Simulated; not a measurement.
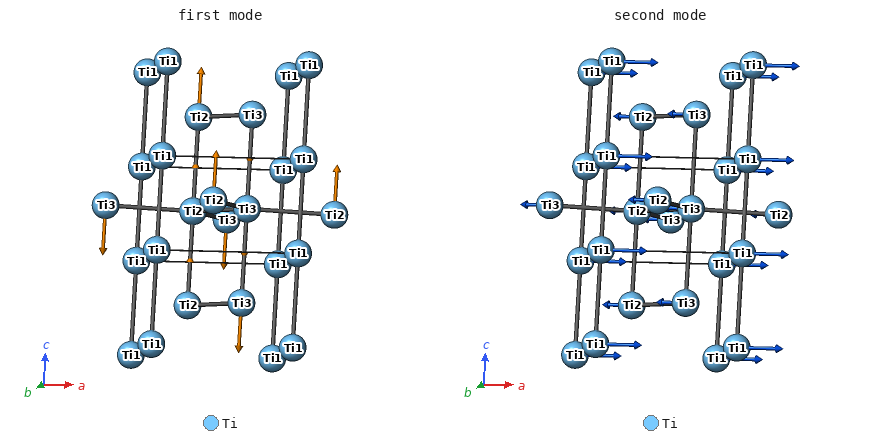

The system is Ti (P6/mmm, No. 191; 3 atoms in the cell); the picture shows the reference structure; its two panels give the patterns of the first and the second mode as arrows. The energy is mapped over two normal modes frozen in (zone-centre modes of the 3-atom cell of this scan). First axis: amplitude of mode 4 (135 cm⁻¹), largest displacement. Second axis: amplitude of mode 5 (149 cm⁻¹), largest displacement. Nothing is relaxed (the cell and all other modes fixed). Grid: 7 × 7 points; 16 points were computed and 33 follow by symmetry. Points are written as (first, second). Energies: meV per cell, counted from the lowest grid point. These are results of an electronic-structure code, DFT PBE, scalar-relativistic, plane waves, PAW, not measurements. Settings: cutoff 520 eV, k-mesh 12×12×14 in the order of the run's cell vectors, gaussian smearing 0.15 eV, no spin polarisation.

Its coordinates:

```
CELL_PARAMETERS angstrom
4.57910 0.00000 0.00000
-2.28955 3.96562 0.00000
0.00000 0.00000 2.83176
ATOMIC_POSITIONS crystal
Ti 0.00000 0.00000 0.00000
Ti 0.33333 0.66667 0.50000
Ti 0.66667 0.33333 0.50000
```

The input of one point:

```yaml
crystal:
  lattice:
    - [4.5790987804, 0.0, 0.0]
    - [-2.2895493902, 3.9656158702, 0.0]
    - [0.0, 0.0, 2.8317615649]
  atoms:
    - { symbol: Ti, position: [0.0, 0.0, 0.0] }
    - { symbol: Ti, position: [0.3333333333, 0.6666666667, 0.5] }
    - { symbol: Ti, position: [0.6666666667, 0.3333333333, 0.5] }
basis:
  ecutwfc: 520.0
kpoints:
  mp_grid: { grid: [12, 12, 14] }
hamiltonian:
  xc: pbe
  pseudopotentials: { kind: paw, paw: { folder: soft_1 } }
scf:
  occupations: { method: gaussian, width: 0.15 }
output:
  forces: true
  stress: true
  eigenvalues: true
```

Range: amplitude of mode 4 (135 cm⁻¹), largest displacement from −0.216 to 0.216 Å; amplitude of mode 5 (149 cm⁻¹), largest displacement from −0.226 to 0.226 Å.

### Predict the map.

The lowest grid point is at (0.000 Å, 0.000 Å). It is the only kind of minimum in the scanned range. The highest grid point, (−0.216 Å, −0.226 Å), lies 343 meV above the lowest.

| second ↓, first → | −0.216 | −0.144 | −0.072 | 0.000 | 0.072 | 0.144 | 0.216 |
| --- | --- | --- | --- | --- | --- | --- | --- |
| 0.226 | 343 | 278 | 239 | 227 | 239 | 278 | 343 |
| 0.151 | 224 | 147 | 101 | 86 | 101 | 147 | 224 |
| 0.075 | 169 | 85 | 35 | 18 | 35 | 85 | 169 |
| 0.000 | 155 | 69 | 17 | 0 | 17 | 69 | 155 |
| −0.075 | 169 | 85 | 35 | 18 | 35 | 85 | 169 |
| −0.151 | 224 | 147 | 101 | 86 | 101 | 147 | 224 |
| −0.226 | 343 | 278 | 239 | 227 | 239 | 278 | 343 |

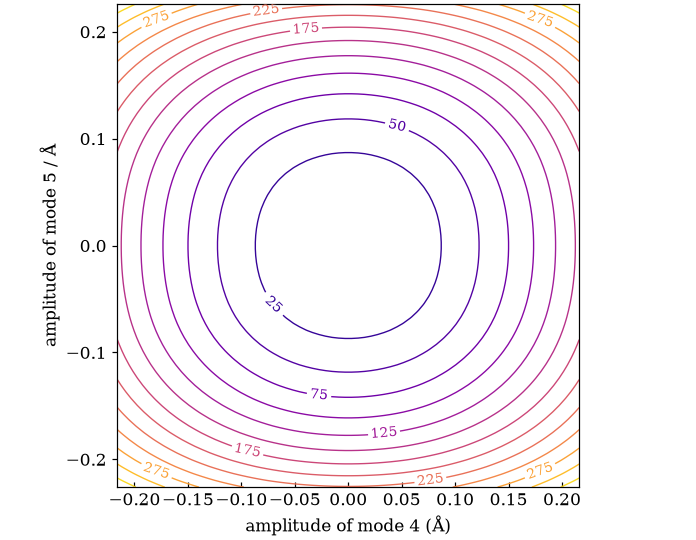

In the figure: contour lines labelled in meV. Between grid points the surface is interpolated.

Time for the 16 points that were run: 16 min on 2 threads of Arm Neoverse N1 (shared host).
